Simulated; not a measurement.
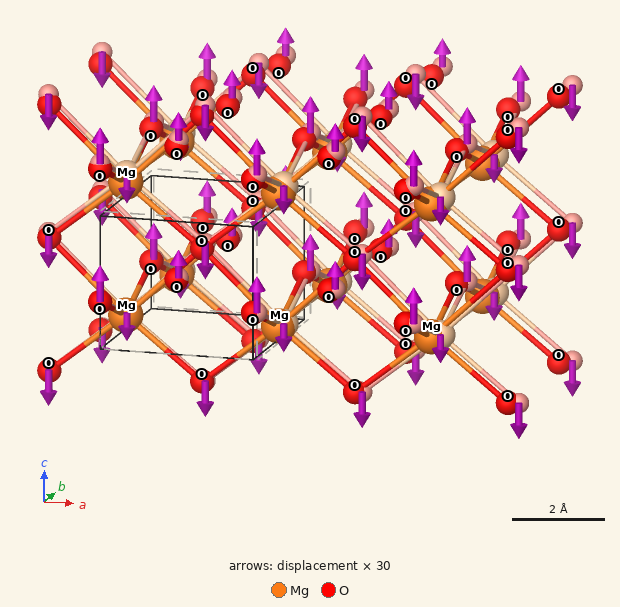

A symmetric starting cell of MgO$_{3}$ (made from another compound by putting O in place of S), drawn pale, and a changed version of it, drawn solid. The purple arrows show how the atoms are displaced (without the part that the change of the cell carries along), magnified 30 times. Besides, the cell is strained by −2.5 % along a, −3.4 % along c, −4.5 % along b (volume −10.0 %). The picture is a ball-and-stick view of the cell of the calculation, repeated 2 × 2 × 2 with one cell outlined, seen from a free direction.

Method: DFT PBE, scalar-relativistic, plane waves, PAW. Settings: plane-wave cutoff 420 eV; k-point mesh 12 × 12 × 14; occupations gaussian; smearing width 0.1 eV; no spin polarisation.

How are the atoms displaced, and what does the calculation give?

Atoms are displaced by up to 0.03 Å (root mean square over those that move 0.02 Å) relative to the cell: Mg 0.02 Å along −c. No relaxation follows. The starting cell wasn't computed here and needn't be at equilibrium, so the pressure needn't be due to the change alone. The pressure is −9.9 GPa (not all of it need come from the change, since the unchanged cell can be under pressure at this level too). The principal stresses (compression positive) are 0.4 GPa along c, −8.6 GPa along b, −21.5 GPa along a. The largest force is 0.77 eV/Å, on an O atom. Some distances before and after: Mg–O 2.170 → 2.093 Å, Mg–O 2.461 → 2.385 Å, Mg–O 2.279 → 2.217 Å. The space group stays Pmm2 (No. 25).

Cost: the PBE single point behind this (4 atoms in its input) needed 65 s on one thread (processor not recorded). The command was `dft run input.yaml --threads 1 --pin off --max-ram 1331MiB --backend cpu --events-out ev --progress --plain --runs-dir out`. The program was a development build.
